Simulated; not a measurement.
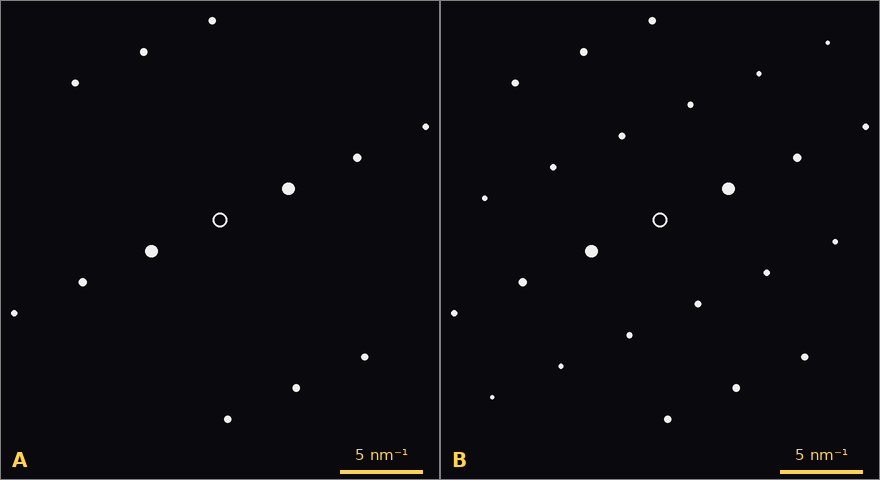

Two kinematic electron diffraction simulations (100 kV, B = 0.5 Å²) along [211] of GaIr, space group Pm-3m (No. 221), a = 3.06 Å. In one, Ir and Ga are ordered as in the structure; in the other they share their sites at random (average scattering factor, positions unchanged, diffuse scattering left out). Structure: coordinates from a relaxation with DFT, PAW plane waves, pbe.

Which pattern belongs to the ordered crystal, and which reflections tell?

Answer. B is ordered. It has superlattice reflections such as 1 -1 -1, 1 -2 0, 1 0 -2, 1 -3 1 (d = 1.77 Å for the first), whose structure factor is proportional to f(Ir) − f(Ga); they vanish when the two elements are mixed, because the mixed crystal has a smaller primitive cell, and only the fundamental reflections remain.

Time and hardware: the run behind this (2 atoms in its input) needed 9.5 s (wall time) on 2 threads of Arm Neoverse V1. The host was shared, so the time is rough. The program was a development build.
